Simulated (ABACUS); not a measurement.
## Geometry relaxation of Hf (part 5 of 5)

Continued. System: Hf (P6₃/mmc, 2 atoms in the cell). Method: Kohn-Sham DFT of a periodic cell, revTPSS, SG15 ONCV 1.2 PBE, no spin polarisation (ABACUS 3.10.1); cutoff 938.79 eV, 6×6×3 k-mesh, fermi-dirac of 0.05 eV. The structure derives from an entry of the Crystallography Open Database.

Geometry of the input (Å; fractional positions):
```
3.1967  0.0000  0.0000
-1.5983  2.7684  0.0000
0.0000  0.0000  5.0578
Hf 0.6667  0.3333  0.7500
Hf 0.3333  0.6667  0.2500
```

Trajectory as extended XYZ (Å, eV, eV/Å), 10 frames, from step=0 to step=9:
```
2
Lattice="3.1967 0.0000 0.0000 -1.5983 2.7684 0.0000 0.0000 0.0000 5.0578" Properties=species:S:1:pos:R:3:forces:R:3 step=0 energy=-12158.13720 pressure_GPa=-1.43
Hf    1.5983    0.9228    3.7934    0.0000   0.0000   0.0000
Hf    0.0000    1.8456    1.2645    0.0000   0.0000   0.0000
2
Lattice="3.1621 0.0000 0.0000 -1.5810 2.7385 0.0000 0.0000 0.0000 5.0154" Properties=species:S:1:pos:R:3:forces:R:3 step=1 energy=-12158.13527 pressure_GPa=2.00
Hf    1.5810    0.9128    3.7616    0.0000   0.0000   0.0000
Hf    0.0000    1.8256    1.2539    0.0000   0.0000   0.0000
2
Lattice="3.1817 0.0000 0.0000 -1.5909 2.7555 0.0000 0.0000 0.0000 5.0395" Properties=species:S:1:pos:R:3:forces:R:3 step=2 energy=-12158.13986 pressure_GPa=-0.02
Hf    1.5909    0.9185    3.7796    0.0000   0.0000   0.0000
Hf    0.0000    1.8370    1.2599    0.0000   0.0000   0.0000
2
Lattice="3.1796 0.0000 -0.0000 -1.5898 2.7536 -0.0000 -0.0000 0.0000 5.0464" Properties=species:S:1:pos:R:3:forces:R:3 step=3 energy=-12158.13994 pressure_GPa=0.03
Hf    1.5898    0.9179    3.7848    0.0000   0.0000   0.0000
Hf    0.0000    1.8357    1.2616    0.0000   0.0000   0.0000
2
Lattice="3.1790 0.0000 -0.0000 -1.5895 2.7531 -0.0000 -0.0000 0.0000 5.0483" Properties=species:S:1:pos:R:3:forces:R:3 step=4 energy=-12158.13994 pressure_GPa=0.02
Hf    1.5895    0.9177    3.7862    0.0000   0.0000   0.0000
Hf    0.0000    1.8354    1.2621    0.0000   0.0000   0.0000
2
Lattice="3.1795 0.0000 -0.0000 -1.5898 2.7536 -0.0000 -0.0000 0.0000 5.0484" Properties=species:S:1:pos:R:3:forces:R:3 step=5 energy=-12158.13994 pressure_GPa=-0.07
Hf    1.5898    0.9179    3.7863    0.0000   0.0000   0.0000
Hf    0.0000    1.8357    1.2621    0.0000   0.0000   0.0000
2
Lattice="3.1791 0.0000 -0.0000 -1.5896 2.7532 -0.0000 -0.0000 0.0000 5.0483" Properties=species:S:1:pos:R:3:forces:R:3 step=6 energy=-12158.13994 pressure_GPa=0.02
Hf    1.5896    0.9177    3.7862    0.0000   0.0000   0.0000
Hf    0.0000    1.8355    1.2621    0.0000   0.0000   0.0000
2
Lattice="3.1794 0.0000 -0.0000 -1.5897 2.7534 -0.0000 -0.0000 0.0000 5.0490" Properties=species:S:1:pos:R:3:forces:R:3 step=7 energy=-12158.13994 pressure_GPa=-0.09
Hf    1.5897    0.9178    3.7867    0.0000   0.0000   0.0000
Hf    0.0000    1.8356    1.2622    0.0000   0.0000   0.0000
2
Lattice="3.1792 0.0000 -0.0000 -1.5896 2.7532 -0.0000 -0.0000 0.0000 5.0484" Properties=species:S:1:pos:R:3:forces:R:3 step=8 energy=-12158.13994 pressure_GPa=-0.06
Hf    1.5896    0.9177    3.7863    0.0000   0.0000   0.0000
Hf    0.0000    1.8355    1.2621    0.0000   0.0000   0.0000
2
Lattice="3.1791 0.0000 -0.0000 -1.5895 2.7532 -0.0000 -0.0000 0.0000 5.0483" Properties=species:S:1:pos:R:3:forces:R:3 step=9 energy=-12158.13994 pressure_GPa=0.00
Hf    1.5895    0.9177    3.7863    0.0000   0.0000   0.0000
Hf    0.0000    1.8354    1.2621    0.0000   0.0000   0.0000
```

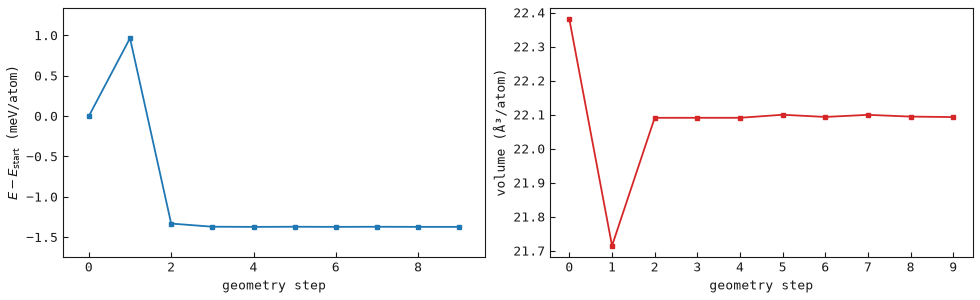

Progress of the relaxation, step by step (steps are counted from 0).

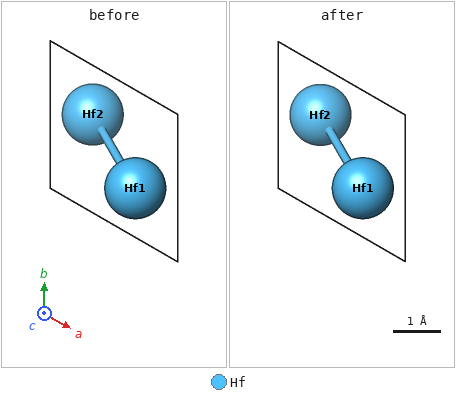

Before (left) and after (right) the relaxation, at one scale (ball-and-stick view of the cell of the calculation, along the c axis). No atom moves by more than 0.005 Å relative to the cell. The drawn cell changes as follows: a = b 3.197 → 3.179 Å (−0.6 %), c 5.058 → 5.048 Å (−0.2 %); the volume changes by −1.3 %. Distances before and after: Hf1–Hf1 3.197 → 3.179 Å, Hf1–Hf2 3.131 → 3.121 Å. The space group stays P6_3/mmc (No. 194). Over 9 geometry steps the energy falls by 1.4 meV per atom. All forces vanish by symmetry, so only the cell relaxes. The pressure goes from −1.43 to 0.00 GPa. (Atoms are counted from 1 in the order of the input.)

Results in brief:

```tsv
quantity	value
outcome	converged
space group (tolerance 0.01 Å)	P6₃/mmc (194)
electrons treated	52
free energy	−12158.1399 eV
Fermi energy	24.420 eV
gap on the k-point mesh	none (metallic)
pressure	0.00 GPa
final volume	44.19 Å³
largest force (length of the vector) at the end	under 0.001 eV/Å
final cell	a = 3.179 Å, b = 3.179 Å, c = 5.048 Å, α = 90.00°, β = 90.00°, γ = 120.00°
hardware	4 threads of Intel Xeon (Emerald Rapids), 16 GiB of memory available, shared host
wall time	50 s (CPU time 3.3 min)
peak memory	0.4 GiB
```

Spin–orbit coupling is left out, which matters for Hf.
